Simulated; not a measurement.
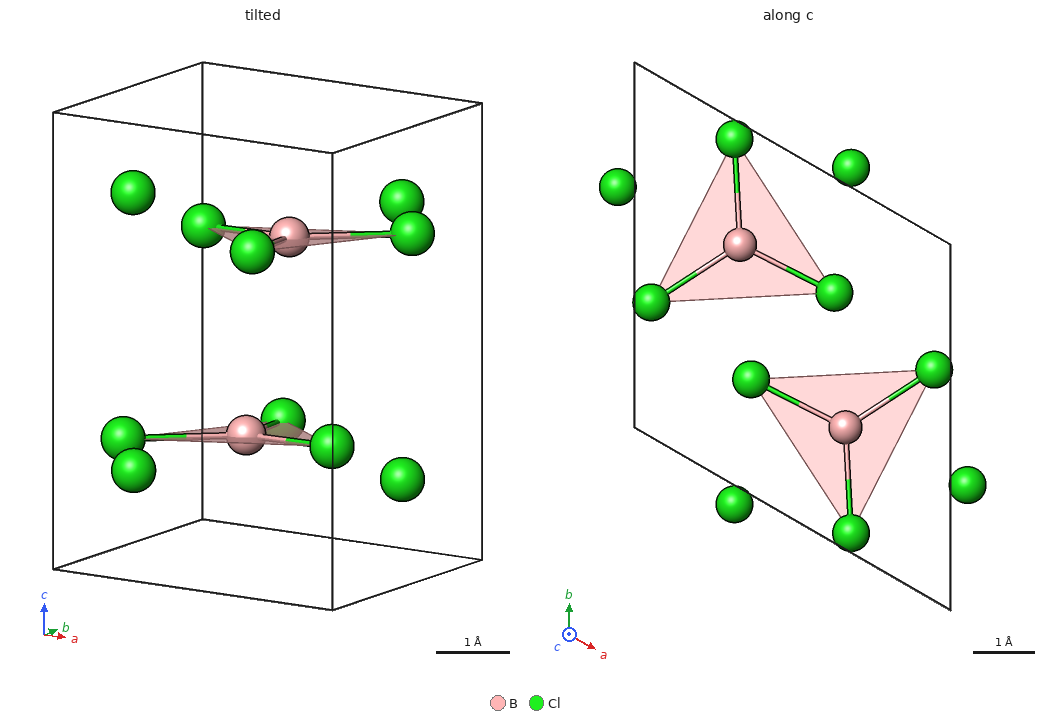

This polyhedral model is shown slightly off an axis and along the c axis. Thin lines show the conventional unit cell, with boundary atoms drawn in all their periodic places. Some atoms of the next cells are drawn as well.

BCl3, space group P6_3/m (No. 176), a = 6.006 Å, b = 6.006 Å, c = 6.353 Å, α = 90.00°, β = 90.00°, γ = 120.00°. The structure was taken from a structure as deposited in the Crystallography Open Database. Earlier steps of the study may have refined or changed the cell and positions. A calculation with the program used it as input.

This one geometry was computed with an electronic-structure code (DFT, plane waves, PAW) at four levels of theory: r2SCAN, PBE0, HSE06 and PBE.

How does the band gap change with the level of theory?

PBE: a gap of 4.44 eV, indirect; r2SCAN: a gap of 4.97 eV, indirect; HSE06: a gap of 5.91 eV, indirect; PBE0: a gap of 6.69 eV, indirect.

Collect the results in a table.

| level | cutoff (eV) | k-mesh of the run's cell | gap (eV) | pressure (GPa) |
| --- | --- | --- | --- | --- |
| r2SCAN | 500 | 6×6×4 | 4.97 | 0.6 |
| PBE0 | 420 | 6×6×2 | 6.69 | 0.8 |
| HSE06 | 420 | 6×6×2 | 5.91 | 0.8 |
| PBE | 420 | 6×6×4 | 4.44 | 1.9 |

Gaps are taken on the k-mesh, the band path or extra points of each run.

Timing: 4 timed runs behind this (inputs of 8 atoms) took 8.8 s to 1.7 min of wall time each, on 2 threads of AMD EPYC 7R13 (Zen 3), plus one NVIDIA H100 GPU for 2 of the runs. Among them: r2SCAN single point, 8.8 s on 2 threads; PBE0 single point, 1.7 min on one NVIDIA H100 GPU, with 2 threads. The times give a sense of scale, and aren't a controlled comparison. The hosts were shared with other jobs. The program was a development build.
